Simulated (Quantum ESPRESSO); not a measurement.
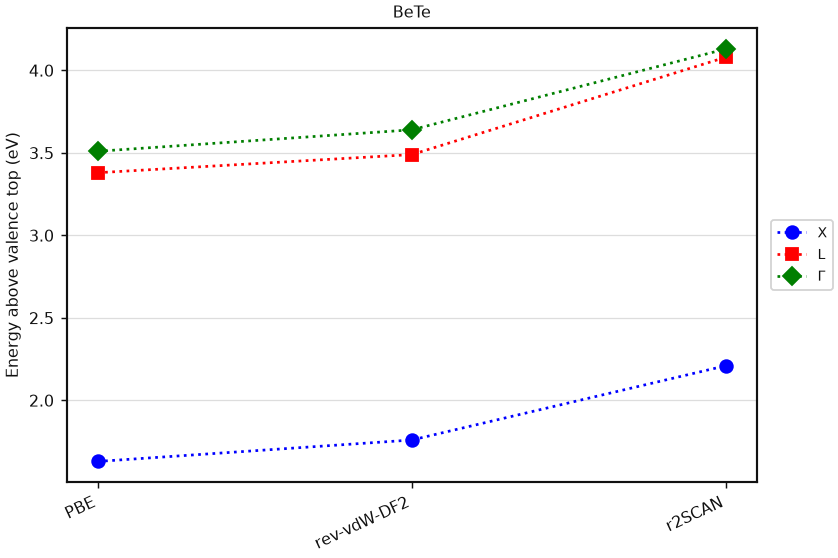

Lowest conduction level at each named k point, counted from the valence-band top at Γ, by several methods on one cell of zincblende BeTe, space group F-43m, 2 atoms in the primitive cell; cubic a = 5.427 Å. All runs are without spin-orbit coupling and carry no moments. The cell is at 10 GPa in PBE.

### Does r2SCAN shift these levels rigidly from PBE?

The shifts are +0.58 eV at X, +0.70 eV at L and +0.62 eV at Γ: a spread of 0.12 eV on a mean of 0.63 eV, so one shift describes them only roughly.

### How do the methods rank at X?

From low to high: PBE 1.63, rev-vdW-DF2 1.76, r2SCAN 2.21 eV.

### Do the methods agree on which of these conduction levels is lowest?

Yes: all put it at X.

```
     method           program  X (eV)  L (eV)  Γ (eV)
        PBE  Quantum ESPRESSO    1.63    3.38    3.51
rev-vdW-DF2  Quantum ESPRESSO    1.76    3.49    3.64
     r2SCAN  Quantum ESPRESSO    2.21    4.08    4.13
```

Settings. PBE: SSSP 1.3 efficiency PBE, 8×8×8 k mesh, 748 eV cutoff, Fermi-Dirac smearing of 0.05 eV (Quantum ESPRESSO). rev-vdW-DF2: PseudoDojo 0.4.1 SR PBE standard, 8×8×8 k mesh, 1197 eV cutoff, Fermi-Dirac smearing of 0.05 eV (Quantum ESPRESSO 7.5). r2SCAN: SG15 PBE 1.2, 6×6×6 k mesh, 952 eV cutoff, Fermi-Dirac smearing of 0.05 eV (Quantum ESPRESSO).

These are three of the 8 methods that were run on this cell. Runs that lie over 0.07 eV from the median of the programs for their method weren't drawn. Spin-orbit coupling is left out, which matters for Te. LDA, GGA and most meta-GGA functionals understate gaps. rev-vdW-DF2 and r2SCAN: the potentials were made for another functional.

Wall-clock times with 2 atoms in the input: PBE single point, 11 s on one thread of Arm Neoverse V2; rev-vdW-DF2 single point, 80 s on one thread of Arm Neoverse V2; r2SCAN single point, 1.7 min on 4 MPI ranks of Arm Neoverse V1. Launch command of the longest: `OMP_NUM_THREADS=1 mpirun -n 4 pw.x -nk 4 -in pw.in > pw.out`. Each time covers all that its run computed. The hosts were shared with other jobs.
